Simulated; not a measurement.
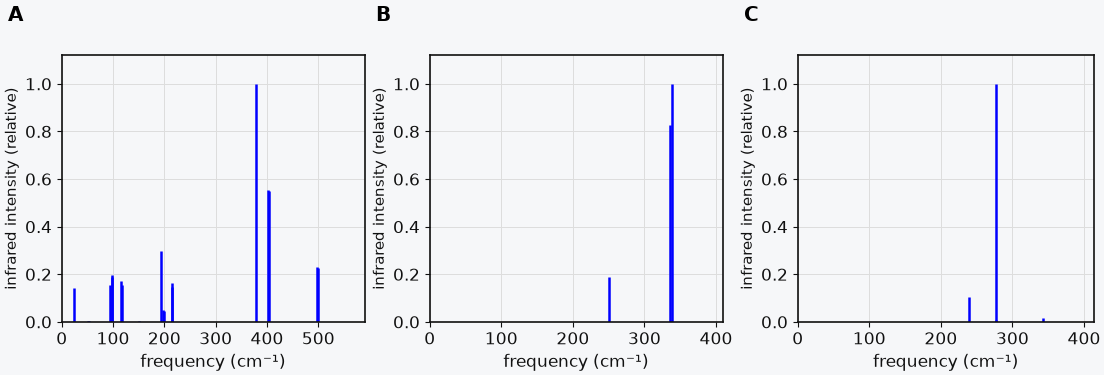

Each panel shows the infrared spectrum of the zone-centre phonons for one of these solids: Ga₄AsP₃, P-43m (No. 215), 21.5 Å³/atom; GeF₂, P2_12_12_1 (No. 19), 18.9 Å³/atom; Mo₃WSe₈, P-6m2 (No. 187), 25.9 Å³/atom.

Computed with an electronic-structure code: infrared-active and silent optical phonons at the zone centre of an insulator with atoms at rest in the given cell, intensity summed over the level, zero macroscopic field, imaginary frequencies are negative; PAW. Level: PBE, no spin polarisation.

Match the panels to the solids.

Answer. A is GeF₂ (strongest line at 379.6, highest clear line at 500.1 cm⁻¹); B is Ga₄AsP₃ (strongest line at 338.6, highest clear line at 338.6 cm⁻¹); C is Mo₃WSe₈ (strongest line at 277.1, highest clear line at 277.1 cm⁻¹).

For Ga₄AsP₃, limits of the calculation: response not fully shown to be converged on the k mesh.

Run times: 3 timed runs behind this (PBE phonon) took 4.7 to 33 min of wall time each, on 1 to 4 threads of Arm Neoverse V1 or Intel Xeon 6975P-C (Granite Rapids). The hosts were shared, so the times are rough. The program was a development build.
